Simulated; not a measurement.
# Single-point calculation of Ti

System: Ti (slab, 9 atoms in the cell).
Method: DFT PBE, scalar-relativistic, plane waves, PAW, PAW set soft_1, no spin polarisation.

The structure derives from a Materials Project entry. Figures and captions count atoms from 1; the log counts them from 0 in places.

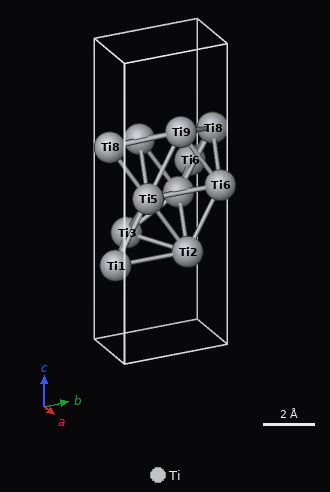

**Figure 1.** The structure (ball-and-stick view of the cell of the calculation, with the vacuum cut short, seen slightly off an axis; atoms are numbered from 1 in the order of the input). An atom can appear more than once, as a periodic image. Near neighbours in the periodic cell (some may lie outside the picture): Ti has 7 Ti at 2.64 to 3.03 Å; Ti has 10 Ti at 2.72 to 3.04 Å; Ti has 9 Ti at 2.64 to 3.04 Å; Ti has 11 Ti at 2.64 to 3.01 Å; Ti has 14 Ti at 2.72 to 3.01 Å.

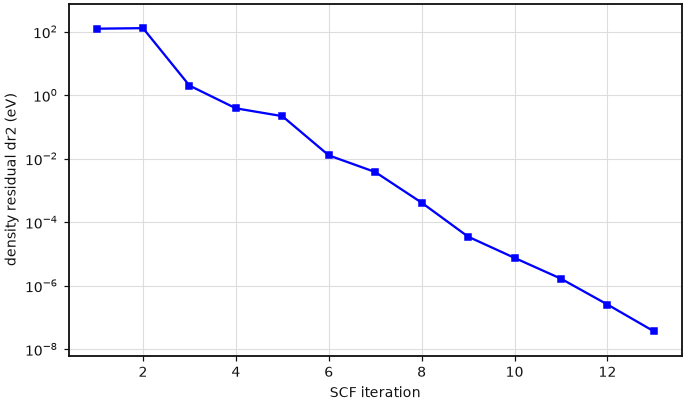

**Figure 2.** Convergence of the self-consistent field: density residual dr2 against the SCF iteration. The residual falls almost steadily, with no more than small rises.

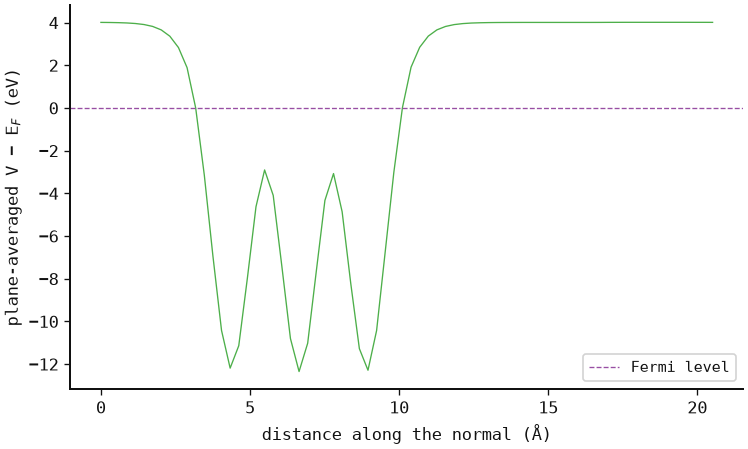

**Figure 3.** Plane average of the electrostatic potential energy of an electron across the cell, from the Fermi level. The vacuum level lies 4.01 eV above the Fermi level.

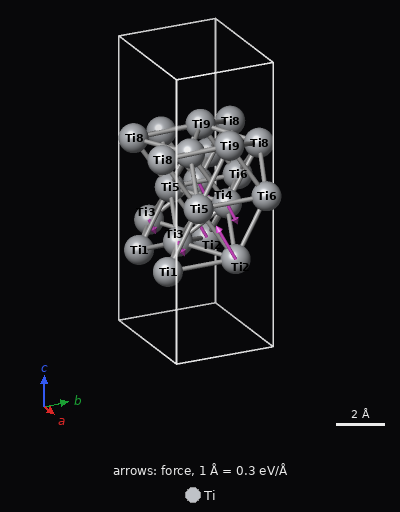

**Figure 4.** Forces on the atoms as pink arrows (ball-and-stick view of the 2 × 1 repeat of the cell, with the vacuum cut short, seen slightly off an axis; atoms are numbered from 1 in the order of the input); the smallest are left out. The largest act on Ti2 (0.52 eV/Å); Ti4 (0.32 eV/Å); Ti3 (0.21 eV/Å). The geometry is not a stationary point of this energy.

These pictures come from the run below.

### Input
```yaml
crystal:
  lattice:
    - [4.5793473381, 0.0, 0.0]
    - [-2.289673669, 4.8731803173, 0.0]
    - [0.0, 0.0, 20.8008028311]
  atoms:
    - { symbol: Ti, position: [0.5259511637, 0.0519023274, 0.19230027] }
    - { symbol: Ti, position: [0.8311413964, 0.6622827928, 0.2107665519] }
    - { symbol: Ti, position: [0.1363316291, 0.2726632583, 0.229232834] }
    - { symbol: Ti, position: [0.3570925601, 0.7141851202, 0.3030979621] }
    - { symbol: Ti, position: [0.6640847992, 0.3281368264, 0.3193552711] }
    - { symbol: Ti, position: [0.9697449144, 0.9393324533, 0.3378269322] }
    - { symbol: Ti, position: [0.1905287611, 0.3816414126, 0.4115069858] }
    - { symbol: Ti, position: [0.5011079414, 0.0025593214, 0.4254608482] }
    - { symbol: Ti, position: [0.8026484359, 0.605537828, 0.4471367238] }
basis:
  ecutwfc: 420
kpoints:
  mp_grid: { grid: [7, 6, 1] }
hamiltonian:
  xc: pbe
  pseudopotentials: { kind: paw, paw: { folder: soft_1 } }
scf:
  occupations: { method: gaussian, width: 0.1 }
output:
  forces: true
  eigenvalues: true
efield:
  axis: 3
  dipole_correction: true
  ramp_width: 0.04
```

Launched with:
```bash
dft run input.yaml --threads 4 --pin off --max-ram 12288MiB --backend cpu --events-out ev --progress --plain --runs-dir out
```

### The program's output
```
Engine: dft, aarch64-unknown-linux-gnu
Pseudopotentials: kind: paw
Pseudopotential: Ti, paw, valence charge 12, recommended cutoff 420 eV (normal), [file]
Functional definition: PBE
  parameter kappa = 0.804
  parameter beta = 0.06672455060314922
  exchange = pbe_x(kappa = kappa, mu = beta*pi^2/3)
  correlation = pbe_c(beta = beta)
Crystal: 9 atoms, lattice volume = 464.190 Å³
Basis set: ecut = 420 eV, 9023 PW (Γ), exchange–correlation on 64×72×288 points (8 copies of the dense FFT grid, shifted against one another)
Bands: 65, of which v1, the nominal top of the filled ones, is band 54 counted from 1 (53 counted from 0)
Symmetry: 1 space group operations
Space group: P1 (ITA 1), of the structure as read, at distance tolerance 7.7e-5 Å
k-points: 22 of 42 (time reversal used)
Non-local potential: Ti, projectors of the file, l = 0: 3, l = 1: 2, l = 2: 3, l = 3: 1
PAW form: soft (Blöchl's): semilocal exchange-correlation on the pseudo side does not see the compensation charge
PAW one-centre angular grid: Ti, 590 points (default); XC on 64 Gauss nodes
Initial density: superposition of atomic densities (neutral atoms: chi_scale 0, normalization atom)
Initial wavefunctions: pseudopotential atomic-orbital guess
Functional: x = pbe(κ = 0.804, μ = 0.2195149727645171), c = pbe(β = 0.06672455060314922)
SCF iter   1: F=—  HF=-22501.197601 eV  |F-HF|=—  |Δ(HF+E_count)|=         —  Δρ=5.94e-2  dr2=1.25e2  ethr=3.10e-3  p=-0.000 e·Å  D=-2.51e-7 V/Å  ΔV_dip=0.00 eV  dr2_dipole=1.08e-1  V_vac-E_F(+/−)=7.91/7.91 eV  ⟨swp⟩=10.5  Hψ=6877  notcnv=0
efield: sawtooth ramp at fractional position 0.7997 (placed from the atoms, in the widest stretch of the axis that holds none; the zero of the levels goes with the place), width 0.0400; the density the first Hamiltonian is built on has a dipole p = -0.000 e·Å; the dipole correction subtracts the counter field D = -2.51e-7 V/Å, which shifts the + side's vacuum level by +0.00 eV against the − side's; the planar-averaged density in the ramp window peaks in size at 4.1e-7 e/Å³
preconditioner: auto → LDOS  [metal: Δε(μ)=0.009 eV  Ē_g=2.662 eV  σ=0.100 eV  W_gap=0.05  n_scr=72 (ndim 8)  ℏωp=10.3 eV  f_vac=0.554  D(μ)=14.67/eV (n_scr^D=104)  β→1.0]
SCF iter   2: F=—  HF=-22498.342727 eV  |F-HF|=—  |Δ(HF+E_count)|=    2.85e0  Δρ=5.83e-2  dr2=1.30e2  ethr=3.10e-3  p=-0.078 e·Å  D=-3.04e-2 V/Å  ΔV_dip=0.63 eV  dr2_dipole=3.71e0  V_vac-E_F(+/−)=1.80/1.16 eV  ⟨swp⟩=10.5  Hψ=6027  notcnv=0  defer=49
SCF iter   3: F=—  HF=-22491.490321 eV  |F-HF|=—  |Δ(HF+E_count)|=    6.85e0  Δρ=1.38e-2  dr2=2.02e0  ethr=3.10e-3  p=-0.025 e·Å  D=-9.85e-3 V/Å  ΔV_dip=0.20 eV  dr2_dipole=1.05e-1  V_vac-E_F(+/−)=4.43/4.22 eV  ⟨swp⟩=7.5  Hψ=4270  notcnv=0  defer=50
SCF iter   4: F=—  HF=-22491.487335 eV  |F-HF|=—  |Δ(HF+E_count)|=   2.99e-3  Δρ=4.72e-3  dr2=3.88e-1  ethr=1.87e-3  p=-0.013 e·Å  D=-5.15e-3 V/Å  ΔV_dip=0.11 eV  dr2_dipole=6.19e-3  V_vac-E_F(+/−)=4.53/4.42 eV  ⟨swp⟩=4.8  Hψ=2546  notcnv=0  defer=47
SCF iter   5: F=—  HF=-22491.479595 eV  |F-HF|=—  |Δ(HF+E_count)|=   7.74e-3  Δρ=4.71e-3  dr2=2.20e-1  ethr=3.59e-4  p=-0.006 e·Å  D=-2.48e-3 V/Å  ΔV_dip=0.05 eV  dr2_dipole=1.17e-4  V_vac-E_F(+/−)=4.22/4.17 eV  ⟨swp⟩=3.5  Hψ=2073  notcnv=0  defer=42
SCF iter   6: F=—  HF=-22491.467385 eV  |F-HF|=—  |Δ(HF+E_count)|=   1.22e-2  Δρ=1.17e-3  dr2=1.28e-2  ethr=2.04e-4  p=-0.003 e·Å  D=-1.20e-3 V/Å  ΔV_dip=0.02 eV  dr2_dipole=7.02e-5  V_vac-E_F(+/−)=4.12/4.09 eV  ⟨swp⟩=2.1  Hψ=1776  notcnv=0  defer=42
SCF iter   7: F=—  HF=-22491.467862 eV  |F-HF|=—  |Δ(HF+E_count)|=   4.78e-4  Δρ=4.85e-4  dr2=3.82e-3  ethr=1.19e-5  p=-0.001 e·Å  D=-4.00e-4 V/Å  ΔV_dip=0.01 eV  dr2_dipole=4.44e-7  V_vac-E_F(+/−)=4.08/4.07 eV  ⟨swp⟩=2.3  Hψ=1852  notcnv=0  defer=41
SCF iter   8: F=—  HF=-22491.467846 eV  |F-HF|=—  |Δ(HF+E_count)|=   1.67e-5  Δρ=1.77e-4  dr2=4.14e-4  ethr=3.53e-6  p=0.000 e·Å  D=1.99e-5 V/Å  ΔV_dip=-0.00 eV  dr2_dipole=3.13e-7  V_vac-E_F(+/−)=4.04/4.04 eV  ⟨swp⟩=2.0  Hψ=1618  notcnv=0  defer=41
SCF iter   9: F=—  HF=-22491.467889 eV  |F-HF|=—  |Δ(HF+E_count)|=   4.30e-5  Δρ=6.30e-5  dr2=3.52e-5  ethr=3.83e-7  p=0.001 e·Å  D=2.34e-4 V/Å  ΔV_dip=-0.00 eV  dr2_dipole=1.37e-6  V_vac-E_F(+/−)=4.01/4.02 eV  ⟨swp⟩=2.8  Hψ=1824  notcnv=0  defer=41
SCF iter  10: F=—  HF=-22491.468139 eV  |F-HF|=—  |Δ(HF+E_count)|=   2.50e-4  Δρ=3.29e-5  dr2=7.56e-6  ethr=3.26e-8  p=0.001 e·Å  D=2.60e-4 V/Å  ΔV_dip=-0.01 eV  dr2_dipole=6.15e-8  V_vac-E_F(+/−)=4.01/4.01 eV  ⟨swp⟩=2.9  Hψ=1902  notcnv=0  defer=41
SCF iter  11: F=—  HF=-22491.468141 eV  |F-HF|=—  |Δ(HF+E_count)|=   2.03e-6  Δρ=1.31e-5  dr2=1.67e-6  ethr=7.00e-9  p=0.001 e·Å  D=2.58e-4 V/Å  ΔV_dip=-0.01 eV  dr2_dipole=5.04e-9  V_vac-E_F(+/−)=4.01/4.01 eV  ⟨swp⟩=2.0  Hψ=1798  notcnv=0  defer=41
SCF iter  12: F=—  HF=-22491.468141 eV  |F-HF|=—  |Δ(HF+E_count)|=   3.21e-7  Δρ=5.44e-6  dr2=2.57e-7  ethr=1.54e-9  p=0.001 e·Å  D=2.52e-4 V/Å  ΔV_dip=-0.01 eV  dr2_dipole=3.62e-9  V_vac-E_F(+/−)=4.01/4.01 eV  ⟨swp⟩=2.0  Hψ=1803  notcnv=0  defer=41
SCF iter  13: F=-22491.468141 eV  HF=-22491.468141 eV  |F-HF|=7.61e-9  |Δ(HF+E_count)|=   6.64e-8  Δρ=2.19e-6  dr2=3.68e-8  ethr=9.26e-11  p=0.001 e·Å  D=2.46e-4 V/Å  ΔV_dip=-0.01 eV  dr2_dipole=1.61e-10  V_vac-E_F(+/−)=4.01/4.01 eV  ⟨swp⟩=24.9  Hψ=7976  notcnv=0
SCF 1 converged in 13 iterations: F = -22491.468141 eV  dr2 = 3.68e-8
  greatest PAW one-centre occupation: 0.999 electrons in one spin orbital (limit 2), on the Ti atom at site 4 (counted from 0), in its partial waves of l = 0
SCF converged after 13 iterations
Free energy (F): -22491.468141 eV
Harris-Foulkes:  -22491.468141 eV  (|F-HF|=7.61e-9)
Internal energy: -22491.378505 eV  (E = F + TS)
E sigma→0 (E₀):  -22491.423323 eV
Entropy (-TS):   -0.089636 eV (-9.960 meV/atom)
Fermi energy:    1.912390 eV
Dipole field:    D = 0.000235 V/Å  (p = 0.000603 e·Å, saw-weighted, corrected)
Work function:   Φ+ = 4.0078 eV   Φ− = 4.0127 eV
Levels:          The Fermi level and band energies are counted from a zero that moves with the ramp; work functions are not
--- Per-component energies (eV) ---
  E_band       = -2644.401301
  E_kinetic    = 2525.682777
  E_local      = -84297.931343  (includes V_loc(G=0)·N_el)
  E_nonlocal   = 548.508175
  E_hartree    = 40723.731153
  E_xc         = -1038.666196
  E_vxc        = -1299.878676  (∫ρ·V_xc dr)
  E_paw        = -9381.452713  (= ΣΔE_a)
  E_vpaw       = -1568.244778  (= ΣTr[D̂ρ^β])
  E_aug_tail   = -0.000713  (compensation charges beyond the density's cutoff)
  E_efield     = 0.000000  (sawtooth field / dipole correction)
  E_vefield    = 0.000046  (∫n·V_field dr)
  E_ewald      = 28428.750355
  E_smearing   = -0.089636  (= −TS)
  E_closure    = 0.000000  (closes the sum)
  Σ components = -22491.468141   (vs F -22491.468141, Δ=0.00e0)
--- Forces (eV/Å), atoms counted from 1 ---
  atom   1  Ti    -0.00329463     0.01097501     0.03320145
  atom   2  Ti     0.00077000    -0.25912237     0.45164591
  atom   3  Ti     0.00510151     0.08958292    -0.19451291
  atom   4  Ti    -0.00282680     0.14528777    -0.28370102
  atom   5  Ti     0.00011521     0.00626691    -0.00659056
  atom   6  Ti     0.00105293     0.00886448    -0.00149468
  atom   7  Ti    -0.00160398    -0.01051977     0.00039374
  atom   8  Ti    -0.00023648     0.00164720    -0.00012555
  atom   9  Ti     0.00092162     0.00702800     0.00117979
  max |Σ_I F_I| component: 1.02e-5 eV/Å
--- Band table (eV; the first three rows and the last of 22) ---
  k-point 0: bands = ["-55.0057", "-54.9572", "-54.9213", "-54.8950", "-54.7359", "-54.6499", "-54.5871", "-54.5627", "-54.5226", "-31.4250", "-31.3780", "-31.3640", "-31.3476", "-31.3429", "-31.3241", "-31.3021", "-31.2738", "-31.2560", "-31.2352", "-31.1665", "-31.1194", "-31.1046", "-31.0790", "-31.0597", "-31.0261", "-30.9640", "-30.9493", "-30.9085", "-30.8687", "-30.7636", "-30.7068", "-30.6714", "-30.6561", "-30.6375", "-30.6024", "-30.5718", "-3.5336", "-2.0547", "-0.7212", "-0.0286", "0.3701", "0.3757", "0.6461", "0.7540", "0.7843", "0.8286", "0.9172", "1.0665", "1.1773", "1.3048", "1.3755", "1.8070", "1.8856", "1.9483", "2.0254", "2.2453", "2.2621", "2.3385", "2.4253", "2.4291", "2.7702", "2.9283", "3.0192", "3.1081", "3.1218"]
  k-point 1: bands = ["-55.0035", "-54.9542", "-54.9230", "-54.8975", "-54.7338", "-54.6493", "-54.5893", "-54.5724", "-54.5143", "-31.4217", "-31.3925", "-31.3809", "-31.3588", "-31.3571", "-31.3110", "-31.2656", "-31.2621", "-31.2345", "-31.2318", "-31.1662", "-31.1268", "-31.1119", "-31.0697", "-31.0381", "-31.0080", "-30.9987", "-30.9608", "-30.9172", "-30.8598", "-30.7603", "-30.7124", "-30.6789", "-30.6592", "-30.6398", "-30.6048", "-30.5767", "-3.3280", "-1.8671", "-0.5748", "-0.2354", "0.2299", "0.2768", "0.4861", "0.5909", "0.7456", "0.7684", "0.8912", "1.0197", "1.1566", "1.1675", "1.3137", "1.7908", "1.8561", "1.8877", "1.9964", "2.2101", "2.3012", "2.3717", "2.4559", "2.6046", "2.8887", "2.9302", "2.9964", "3.0121", "3.1612"]
  k-point 2: bands = ["-54.9990", "-54.9472", "-54.9268", "-54.9035", "-54.7292", "-54.6472", "-54.6004", "-54.5809", "-54.5034", "-31.4330", "-31.4125", "-31.3883", "-31.3868", "-31.3452", "-31.2846", "-31.2485", "-31.2343", "-31.2082", "-31.2007", "-31.1591", "-31.1261", "-31.1191", "-31.0588", "-31.0458", "-31.0187", "-31.0030", "-30.9788", "-30.9244", "-30.8414", "-30.7704", "-30.7282", "-30.6865", "-30.6655", "-30.6444", "-30.6078", "-30.5870", "-2.7421", "-1.3396", "-0.9248", "-0.2178", "-0.1085", "0.1433", "0.1934", "0.3237", "0.5996", "0.6575", "0.7193", "0.8676", "1.0141", "1.2223", "1.2430", "1.6689", "1.7380", "1.7600", "2.0153", "2.0254", "2.4156", "2.4782", "2.4922", "2.7625", "2.9097", "2.9995", "3.0462", "3.0504", "3.3510"]
  k-point 21: bands = ["-54.9972", "-54.9381", "-54.9185", "-54.9017", "-54.7250", "-54.6407", "-54.6007", "-54.5672", "-54.5500", "-31.4518", "-31.4091", "-31.4013", "-31.3817", "-31.3570", "-31.3358", "-31.3088", "-31.2743", "-31.2013", "-31.1752", "-31.1489", "-31.1069", "-31.0805", "-31.0555", "-31.0101", "-30.9933", "-30.9289", "-30.9097", "-30.8528", "-30.8258", "-30.7959", "-30.7645", "-30.7459", "-30.7316", "-30.7234", "-30.5834", "-30.5554", "-2.1122", "-0.8639", "-0.5629", "-0.3641", "-0.3129", "0.1684", "0.2702", "0.5485", "0.7284", "0.8949", "1.1165", "1.2214", "1.2895", "1.3385", "1.4110", "1.5882", "1.7229", "1.8660", "1.9882", "2.1335", "2.1832", "2.2612", "2.4016", "2.5278", "2.5806", "2.6168", "2.7326", "2.7976", "3.0799"]
```

### Summary

```csv
quantity,value
outcome,converged
electrons treated,108
free energy,−22491.4681 eV
"work function, top face",4.01 eV
"work function, bottom face",4.01 eV
Fermi energy,1.912 eV
gap on the k-point mesh,none (metallic)
work function (upper face),4.01 eV
largest force (length of the vector),0.521 eV/Å
hardware,"4 threads of Arm Neoverse V1, 24 GiB of memory available, shared host"
wall time,29 s (CPU time 1.9 min)
peak memory,1.1 GiB
```
